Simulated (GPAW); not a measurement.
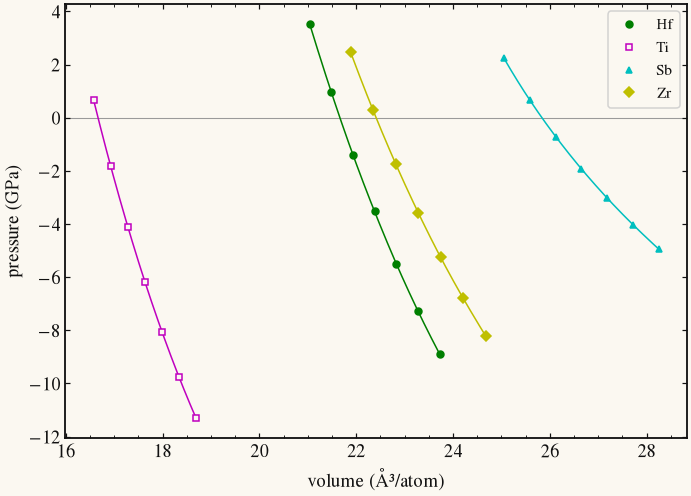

Method: PAW DFT in plane waves, on a grid or in atomic orbitals, no spin polarisation; energies at scaled volumes of the given cell, shape and fractions fixed, counted from the fit's minimum, third-order Birch-Murnaghan fit (GPAW 26.7.0). Level: PBEsol.

occupations Fermi–Dirac; smearing width 0.05 eV; potentials PAW data sets made by gpaw setup for the functional; wave cutoff 600 eV.

Caption: Pressure against volume, with one curve for each element, for Hf, Sb, Ti and Zr (all in space group P6_3/mmc (No. 194)).

Settings that differ: Hf: k mesh 10×10×5; Ti: k mesh 10×10×6; Sb: k mesh 9×9×5; Zr: k mesh 9×9×5.

The fitted equilibrium volumes, smallest first, are Ti 16.798, Hf 21.664, Zr 22.444, Sb 25.855 Å³/atom. The fitted bulk moduli, smallest first, are Sb 66.4, Zr 99.5, Hf 115.0, Ti 117.9 GPa. For Hf, the pressure falls from 3.54 GPa at volume 21.04 Å³/atom to −8.89 GPa at 23.72 Å³/atom, and changes sign near 21.67 Å³/atom. For Ti, the pressure falls from 0.66 GPa at volume 16.58 Å³/atom to −11.31 GPa at 18.69 Å³/atom, and changes sign near 16.67 Å³/atom. For Sb, the pressure falls from 2.23 GPa at volume 25.05 Å³/atom to −4.95 GPa at 28.25 Å³/atom, and changes sign near 25.84 Å³/atom.

Limits of the calculation: the atomic fractions, and in a volume scan the shape, are frozen while scaling, which makes layered, chain and framework solids too stiff.

Cost: 4 timed runs behind this (PBEsol equation of state; inputs of 2 atoms) took 2.6 to 3.3 min of wall time each, on one thread of various Arm Neoverse and Intel Xeon processors. The hosts were shared, so the times are rough.
